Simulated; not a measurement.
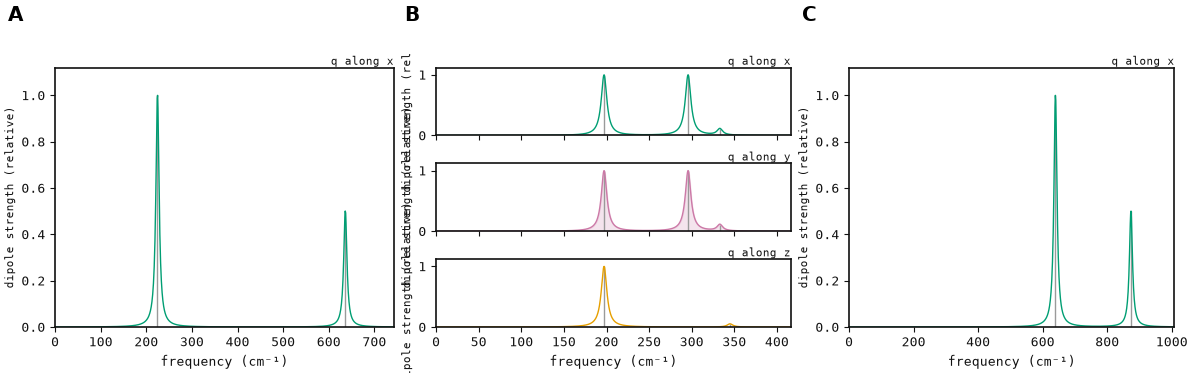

Each panel shows the polar optical modes, transverse and longitudinal, for each direction of approach to the zone centre for one of these solids: AlN, F-43m (No. 216), 10.6 Å³/atom; SnS₂, P-3m1 (No. 164), 24.1 Å³/atom; ZrO₂, Fm-3m (No. 225), 11.1 Å³/atom.

How it was computed, with an electronic-structure code: optical phonons of an insulator on the approach to the zone centre along x, y and z with the field of polar modes, imaginary frequencies are negative; plane waves with PAW datasets. Level: PBE, no spin polarisation.

> Which panel belongs to which solid?

A is ZrO₂ (strongest line at 224.4, highest clear line at 636.2 cm⁻¹); B is SnS₂ (strongest line at 197.1, highest clear line at 295.7 cm⁻¹); C is AlN (strongest line at 639.4, highest clear line at 873.3 cm⁻¹).

For SnS₂, limits of the calculation: weakly bound, no dispersion correction.

Timing: 3 timed runs behind this (PBE phonon) took 31 s to 7.6 min of wall time each, on one thread of Arm Neoverse V1. The hosts were shared, and the program was a development build.
